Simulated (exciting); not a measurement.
## A series of single points on Er

System: Er (Im-3m, 1 atom in the cell).
Method: Kohn-Sham DFT of a periodic cell, PBEsol, all-electron LAPW+lo, shipped species files, spin-polarised (exciting sodium).

The 7 runs differ only in the geometry, by an even scaling of the cell at fixed fractional positions. The structure derives from a Materials Project entry.

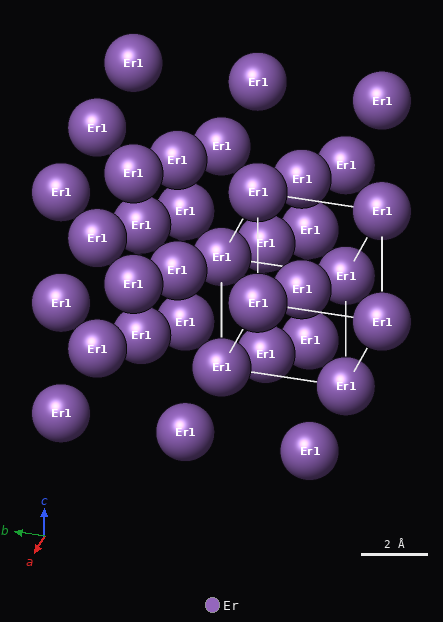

Figure 1. The structure of run 4 (spheres-only view of the cell 2 times as large as that of the calculation, set on its symmetry axes, repeated 2 × 2 × 2, seen at an oblique angle; atoms are numbered from 1 in the order of the input).

**Input of run 4**
```
<input>
  <title>Er</title>
  <structure speciespath="./" tshift="false">
    <crystal scale="1">
      <basevect>-3.737761976040 3.737761976040 3.737761976040</basevect>
      <basevect>3.737761976040 -3.737761976040 3.737761976040</basevect>
      <basevect>3.737761976040 3.737761976040 -3.737761976040</basevect>
    </crystal>
    <species speciesfile="Er.xml" rmt="2.3">
      <atom coord="0.000000000000 0.000000000000 0.000000000000" bfcmt="0 0 -8"/>
    </species>
  </structure>
  <groundstate do="fromscratch" ngridk="9 9 9" rgkmax="9.5" gmaxvr="14" lmaxapw="10" lmaxmat="10" lmaxvr="8" xctype="GGA_PBE_SOL" stype="Fermi Dirac" swidth="0.00183747" nempty="22" ValenceRelativity="iora*" epsengy="1e-05" epspot="1e-05" maxscl="90" tforce="true" outputlevel="normal">
    <spin reducebf="0.5"/>
  </groundstate>
  <properties>
    <chargedensityplot>
      <plot3d>
        <box grid="18 18 18">
          <origin coord="0 0 0"/>
          <point coord="1 0 0"/>
          <point coord="0 1 0"/>
          <point coord="0 0 1"/>
        </box>
      </plot3d>
    </chargedensityplot>
    <elfplot>
      <plot3d>
        <box grid="18 18 18">
          <origin coord="0 0 0"/>
          <point coord="1 0 0"/>
          <point coord="0 1 0"/>
          <point coord="0 0 1"/>
        </box>
      </plot3d>
    </elfplot>
    <exccplot>
      <plot3d>
        <box grid="18 18 18">
          <origin coord="0 0 0"/>
          <point coord="1 0 0"/>
          <point coord="0 1 0"/>
          <point coord="0 0 1"/>
        </box>
      </plot3d>
    </exccplot>
  </properties>
</input>
```

Command:
```bash
OMP_NUM_THREADS=1 exciting_smp
```

Lattice vectors (Å) and fractional positions of run 4:
```
  -1.977938    1.977938    1.977938
   1.977938   -1.977938    1.977938
   1.977938    1.977938   -1.977938
Er  0.000000  0.000000  0.000000
```

Run 2 has the same physical settings and fractional positions; its lattice vectors (Å) are:
```
  -1.951206    1.951206    1.951206
   1.951206   -1.951206    1.951206
   1.951206    1.951206   -1.951206
```

**Results, with one run withheld**

```csv
run,volume per atom (Å³),"free energy per atom, from the lowest run given (meV)"
1,29.096,14.03
2,29.715,?
3,30.334,2.34
4,30.953,0.00
5,31.572,0.41
6,32.191,2.51
7,32.810,6.39
```

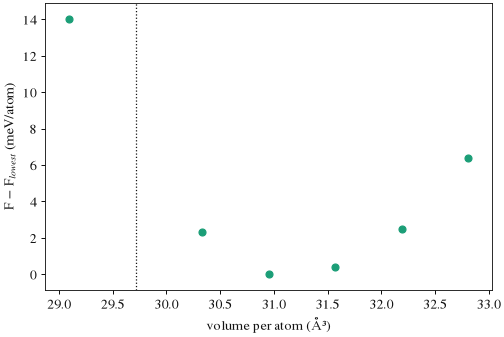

Figure 2. Free energy per atom of the runs given; the dotted line marks run 2.

What should run 2 give?

A cubic polynomial in V^(−2/3) (the Birch–Murnaghan form), fitted to the 6 runs given, misses them by at most 0.18 meV per atom. With x = V^(−2/3) − 0.10108 Å⁻², it reads F = 0.012267 + 248.43 x + 5.9548e+05 x² + 1.2117e+06 x³ (meV per atom). At run 2 it gives 6.76 meV per atom, and the run itself gives 5.45. The fit has its minimum at 31.214 Å³ per atom, where V d²F/dV² gives 27.6 GPa: the bulk modulus at this level, since symmetry fixes the shape and the positions.

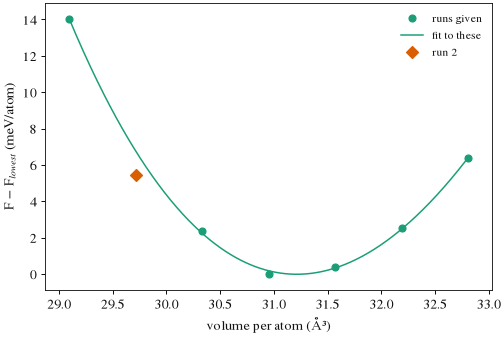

Figure 3. The fit and the withheld run.

**Some lines of the output (run 2)**
```
[...]
 Absolute change in total energy   (target) :  0.200021E-04  ( 0.100000E-04)
 Total energy                               :    -13095.57103362
 Fermi energy                               :         0.29897993
 DOS at Fermi energy (states/Ha/cell)       :       171.07927747
 Absolute change in total energy   (target) :  0.835499E-04  ( 0.100000E-04)
 Total energy                               :    -13095.57103132
 DOS at Fermi energy (states/Ha/cell)       :       171.07919213
 Absolute change in total energy   (target) :  0.229864E-05  ( 0.100000E-04)
 Total energy                               :    -13095.57102891
 Fermi energy                               :         0.29897989
 DOS at Fermi energy (states/Ha/cell)       :       171.07919233
 Absolute change in total energy   (target) :  0.241044E-05  ( 0.100000E-04)
 Total energy                               :    -13095.57108859
 DOS at Fermi energy (states/Ha/cell)       :       171.07936205
```

Notes: Points of doubt noted for this run: forces with spin.

Wall times: PBEsol equation of state (6 runs), 94 s to 2.3 min each; PBEsol single point, 2.7 min. They ran on one thread of AMD EPYC 7R43 (Zen 3). This isn't a like-for-like benchmark. The hosts were shared with other jobs, which can slow a run.
